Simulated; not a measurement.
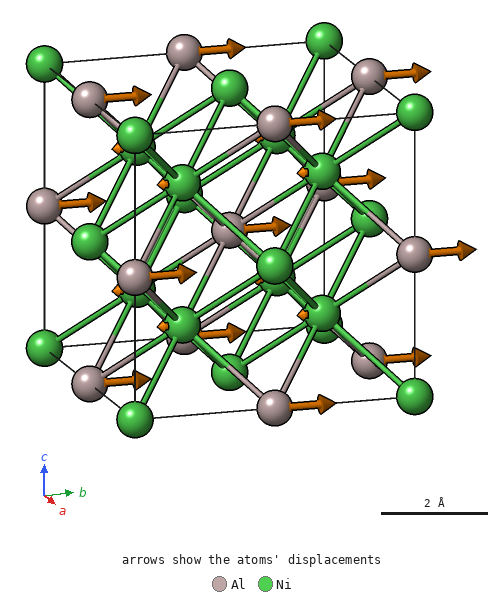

Lattice vibrations of crystalline AlNi3, space group Fm-3m (No. 225), at the zone centre. The optical levels lie at 189 (×3), 244 (×3), 334 (×3) cm⁻¹. One mode is drawn. The orange arrows give the relative displacements of the atoms. A ball-and-stick model of the conventional cell (4 times the calculation's cell), seen slightly off an axis. Lengths and directions refer to the drawn axes.

The calculation used an electronic-structure code, DFT PBEsol, scalar-relativistic, plane waves, PAW. Settings: plane-wave cutoff 420 eV; k-point mesh 14 × 14 × 14; occupations gaussian; smearing width 0.15 eV; no spin polarisation.

Q: To which level does it belong?

A: The level at 334 cm⁻¹. This is the T₁u mode (triply degenerate; one member of the set is drawn), the highest optical level, infrared-active by symmetry. The Ni (4a) atoms hardly move; the Al sublattice moves against the Ni (8c) sublattice, along b; the kinetic energy is shared as Al 80 %, Ni 20 %. In this calculation the crystal has no gap, so free carriers would screen its infrared response.

Limits of the set-up: an element that often carries a moment was run without spin polarisation.

Timing: the PBEsol phonon run behind this needed 70 s of wall time on 2 threads of Intel Xeon Platinum 8488C (Sapphire Rapids), with a peak memory of 0.89 GiB. Launch command: `dft run input.yaml --threads 2 --pin off --max-ram 5120MiB --backend cpu --events-out ev --progress --plain --runs-dir out`. The host was shared, so the time is rough. The program was a development build.
